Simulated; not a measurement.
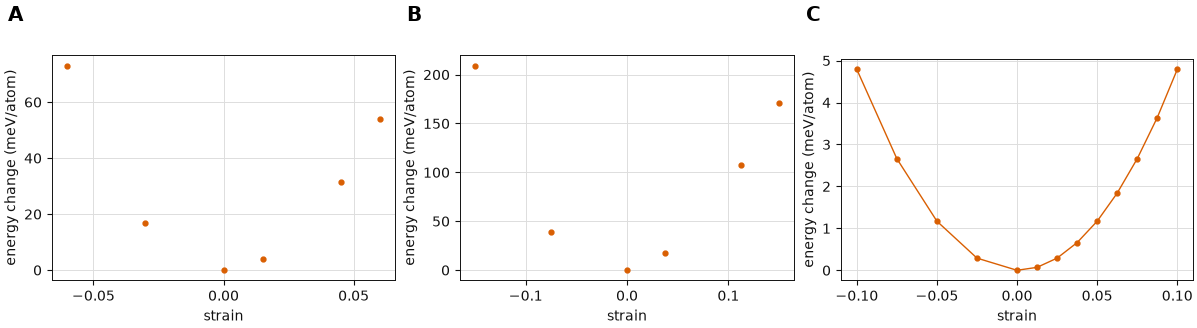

Each panel shows the energy change against strain for one of these solids: CsH, Fm-3m (No. 225), 32.4 Å³/atom, strain pattern [0, 0, 0, 0, 1, 0]; SbAs, R-3m (No. 166), 25.3 Å³/atom, strain pattern [0, 1, 0, 0, 0, 0]; TaSi₂, P6_422 (No. 181), 14.4 Å³/atom, strain pattern [1, 0, 0, 0, 0, 0].

How it was computed, with an electronic-structure code: homogeneous strain of a crystal along one Voigt pattern with engineering shear, fractional coordinates fixed, by plane-wave density functional theory with PAW datasets, free energies less that of the undisturbed cell, pressure positive in compression; scalar-relativistic. Level: r2SCAN, no spin polarisation.

> Match the panels to the solids.

A is TaSi₂ (energy change from 0.00 meV/atom to 73.07 meV/atom); B is SbAs (energy change from 0 meV/atom to 209 meV/atom); C is CsH (energy change from 0.00 meV/atom to 4.79 meV/atom).

For CsH, limits of the calculation: reference crystal is not relaxed.

For SbAs, limits of the calculation: reference crystal is not relaxed.

Timing: 20 of the runs behind this (r2SCAN single point; inputs of 2 to 9 atoms) needed 5.9 s to 3.4 min of wall time each (median 45 s), on 1 to 2 threads of various Arm Neoverse and Intel Xeon processors. The hosts were shared, so the times are rough. The program was a development build.
